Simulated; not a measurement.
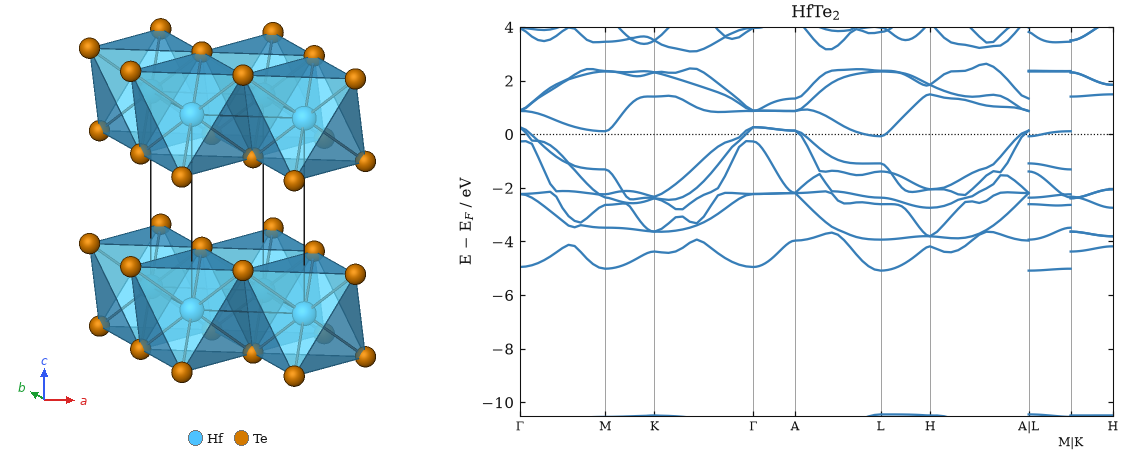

Band structure, beside the structure. Energies are counted from the Fermi level.

System: CdI2-type HfTe₂, space group P-3m1, 3 atoms in the cell.

```cif
data_structure
_symmetry_space_group_name_H-M 'P-3m1'
_symmetry_Int_Tables_number 164
_cell_length_a 3.9924
_cell_length_b 3.9924
_cell_length_c 7.0324
_cell_angle_alpha 90.000
_cell_angle_beta 90.000
_cell_angle_gamma 120.000
_cell_volume 97.07
loop_
_atom_site_label
_atom_site_type_symbol
_atom_site_symmetry_multiplicity
_atom_site_Wyckoff_symbol
_atom_site_fract_x
_atom_site_fract_y
_atom_site_fract_z
_atom_site_occupancy
Hf1 Hf 1 a 0.00000 0.00000 0.00000 1
Te1 Te 2 d 0.66667 0.33333 0.75270 1
```

revPBE, built-in PAW, no spin polarisation, no spin-orbit coupling, 8×8×4 k mesh, 420 eV cutoff, Fermi-Dirac smearing of 0.05 eV.

Q: Is there a gap at the Fermi level?

A: A metal: bands cross the Fermi level along this path.

Q: Which levels at Γ lie nearest to the Fermi level?

A: At Γ the nearest levels lie 0.27 eV below and 0.26 eV above the Fermi level.

Spin-orbit coupling is left out, which matters for Hf and Te. The PAW data sets were made with another functional. The cell is a database's computed one.

Time and hardware: the revPBE band structure behind this (3 atoms in its input) needed 7.2 s of wall time on 2 threads of Arm Neoverse V1, with a peak memory of 0.48 GiB. Launch command: `dft run input.yaml --threads 2 --pin off --max-ram 5120MiB --backend cpu --events-out ev --progress --plain --runs-dir out`. The host was shared, and the program was a development build.
